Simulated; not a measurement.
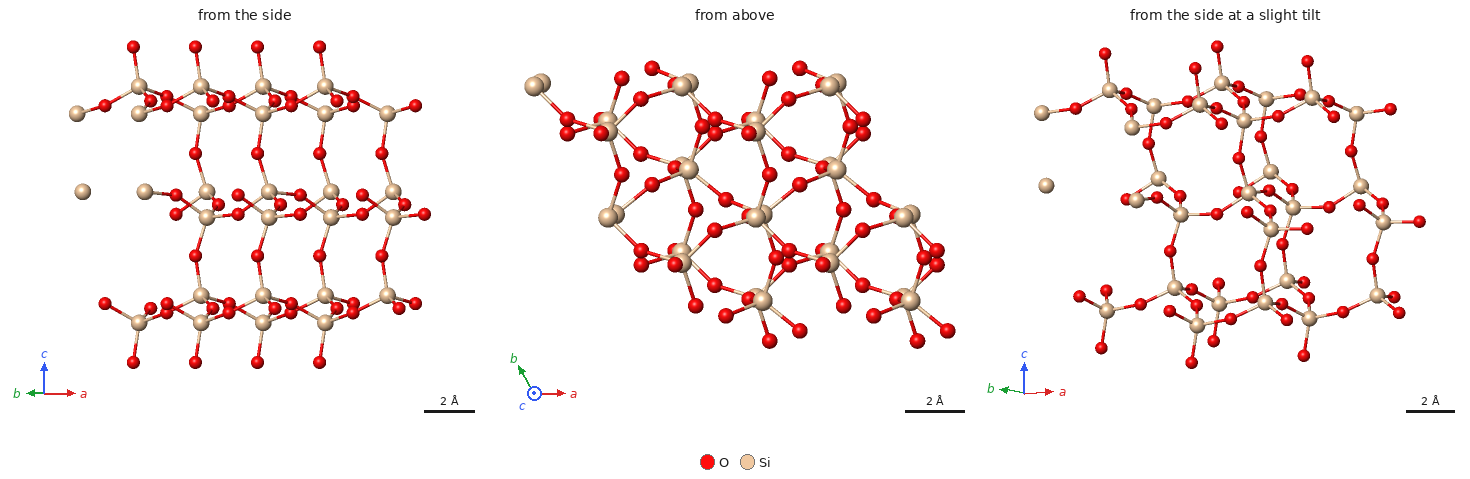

A ball-and-stick picture of a periodic slab, seen from the side, from above and from the side at a slight tilt. The surface normal points up in side views; the vacuum is left out. 2×2 cells are drawn in the plane, with atoms at the edges repeated.

The cell holds 6 Si, 13 O. The slab was cut from bulk SiO2 (I-42d).

What do the upper and lower surfaces expose?

Answer. The top face ends in O, the bottom face in O.

How far does the slab extend along the normal?

Answer. About 13 Å from the lowest to the highest atom.

What facet is shown?

Answer. (1 0 1).

The model was built from a structure as deposited in the Crystallography Open Database, from which, or from its relaxed cell, a slab was cut. The atoms were relaxed in a fixed cell with the program, DFT PBE, scalar-relativistic, plane waves, PAW.

Run time: the PBE relaxation behind this (19 atoms in its input) took 15 min of wall time on 2 threads of Arm Neoverse V1, with a peak memory of 1.4 GiB. The host was shared with other jobs. The program was a development build.
